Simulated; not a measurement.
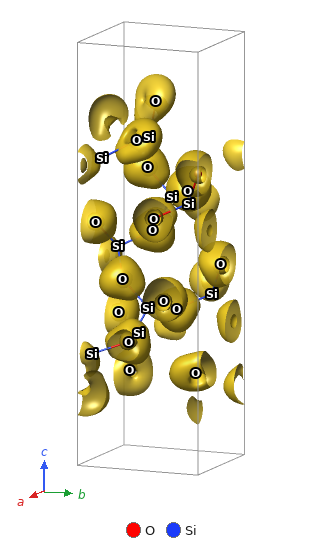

Figure 1: Si7O16 (slab). Isosurface of the electron localisation function at 0.7 (yellow), seen slightly off an axis. Core shells and regions of very low density are left out. Sticks mark near contacts.

Theory: DFT PBEsol, scalar-relativistic, plane waves, PAW.

In a PAW calculation such maps are meaningful between the atoms, not at the nuclei.

Input file:

```
crystal:
  lattice:
    - [4.9475710459, 0.0, 0.0]
    - [-0.0001016239, 5.440497915, 0.0]
    - [0.0, 0.0, 25.8577487424]
  atoms:
    - { symbol: O, position: [0.2210330255, 0.2854647028, 0.2900484522] }
    - { symbol: O, position: [0.8398223354, 0.9521083233, 0.3101941215] }
    - { symbol: Si, position: [0.0297415852, 0.1666758789, 0.3342980534] }
    - { symbol: O, position: [0.8397901204, 0.3812140352, 0.3584012709] }
    - { symbol: O, position: [0.2210434193, 0.0479096974, 0.3785483835] }
    - { symbol: O, position: [0.4392498331, 0.6188076915, 0.4026475034] }
    - { symbol: Si, position: [0.7351662409, 0.5000124881, 0.4122230233] }
    - { symbol: Si, position: [0.2351770842, 0.833345608, 0.4220707112] }
    - { symbol: O, position: [0.9392498069, 0.7145550066, 0.4316423943] }
    - { symbol: O, position: [0.7210147045, 0.2854731959, 0.4557500343] }
    - { symbol: O, position: [0.3398040144, 0.9521168163, 0.4758957036] }
    - { symbol: Si, position: [0.5297232641, 0.166684372, 0.4999996355] }
    - { symbol: O, position: [0.3397717993, 0.3812225283, 0.524102853] }
    - { symbol: O, position: [0.7210250983, 0.0479181905, 0.5442499657] }
    - { symbol: O, position: [0.939231512, 0.6188161846, 0.5683490855] }
    - { symbol: Si, position: [0.2351479199, 0.5000209812, 0.5779246054] }
    - { symbol: Si, position: [0.7351587632, 0.833354101, 0.5877722934] }
    - { symbol: O, position: [0.4392314859, 0.7145634997, 0.5973439764] }
    - { symbol: O, position: [0.2209963834, 0.2854816889, 0.6214516165] }
    - { symbol: O, position: [0.8397856933, 0.9521253094, 0.6415972858] }
    - { symbol: Si, position: [0.0297049431, 0.166692865, 0.6657012176] }
    - { symbol: O, position: [0.8397534783, 0.3812310214, 0.6898044352] }
    - { symbol: O, position: [0.2210067772, 0.0479266835, 0.7099515478] }
basis:
  ecutwfc: 420
kpoints:
  mp_grid: { grid: [6, 5, 1] }
hamiltonian:
  xc: pbesol
scf:
  occupations: { method: gaussian, width: 0.05 }
output:
  forces: true
  eigenvalues: true
  write_density: true
  write_potential: true
  elf: true
  volumetric_format: npy
relax:
  adjacent_minimum: "off"
  f_tol: 0.02
  max_steps: 60
efield:
  axis: 3
  dipole_correction: true
  ramp_width: 0.04
```

Run with:

```sh
dft run input.yaml --threads 2 --pin off --max-ram 5120MiB --backend cpu --events-out ev --progress --plain --runs-dir out
```

The fields are those of the relaxed geometry.

Describe the localisation domains.

Answer. At this value the surface marks out 14 regions on O in which the atom's valence shell and bonds are merged and two regions wrapped around O (the valence shell of each), counted in one cell of 23 atoms. Counts are for one cell; the picture repeats the cell along the surface.

Values along some short contacts:
Si–O (1.61 Å): the ELF peaks at about 0.85 between the atoms; a polar covalent bond.

Metal or insulator at this level of theory?

Answer. It is gapped, with a Kohn–Sham gap of 2.8 eV on the k-point mesh, an upper bound to the gap of this method.

Run time: the PBEsol relaxation behind this (23 atoms in its input) took 14 min of wall time on 2 threads of Intel Xeon 6975P-C (Granite Rapids), with a peak memory of 1.5 GiB. The host was shared, so the time is rough. The program was a development build.
